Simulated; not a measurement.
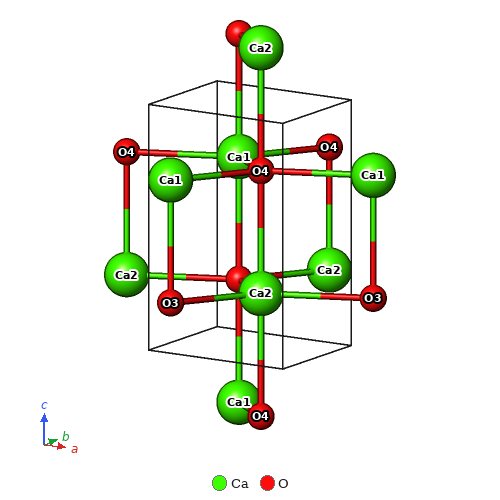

The system is CaO (P6_3/mmc, No. 194; 4 atoms in the cell); the picture shows the reference structure. The energy is mapped over two homogeneous strains (x along [1 0 0], y along [1 2 0], z along [0 0 1] of the conventional cell). First axis: strain +e along x and -e along y. Second axis: strain +e along z and -e/2 along x and y. Nothing is relaxed (fractional coordinates fixed). Grid: 7 × 7 points. Points are written as (first, second). All energies are given in meV/atom relative to the lowest grid point. Level of theory: DFT PBE, scalar-relativistic, plane waves, PAW. Settings: cutoff 520 eV, k-mesh 9×9×6 in the order of the run's cell vectors, gaussian smearing 0.05 eV, no spin polarisation.

Its coordinates:

```xyz
4
Lattice="4.0047 0.0000 0.0000 -2.0023 3.4681 0.0000 0.0000 0.0000 4.8078" Properties=species:S:1:pos:R:3 pbc="T T T"
Ca    0.0000    2.3121    3.6058
Ca    2.0023    1.1560    1.2019
O     0.0000    2.3121    1.2019
O     2.0023    1.1560    3.6058
```

Range: strain +e along x and -e along y from −11.0 to 11.0 %; strain +e along z and -e/2 along x and y from −4.00 to 4.00 %.

Q: Predict the map.

A: The lowest grid point is at (0.0 %, 0.00 %). It is the only kind of minimum in the scanned range. The highest grid point, (11.0 %, 4.00 %), lies 154 meV/atom above the lowest. Round the minimum the two coordinates are nearly uncoupled. The gap on the k-mesh is 3.1 eV at the lowest point and runs from 2.9 to 3.5 eV over the map.

```
second ↓, first →  −11.0  −7.3  −3.7  0.0  3.7  7.3  11.0
             4.00    127    64    27   14   28   72   154
             2.67    113    54    18    6   19   61   138
             1.33    101    46    13    2   14   52   125
             0.00     93    42    11    0   11   48   115
            −1.33     89    41    12    2   12   46   110
            −2.67     89    44    17    7   17   49   109
            −4.00     94    51    26   17   27   57   113
```

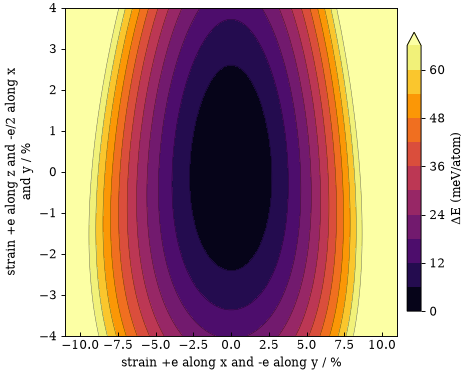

Drawn: filled contours, one colour for all values above the top of the scale. Between grid points the surface is interpolated.

Time for the 49 points that were run: 12 min on 1 thread of Arm Neoverse N1, on a shared host.
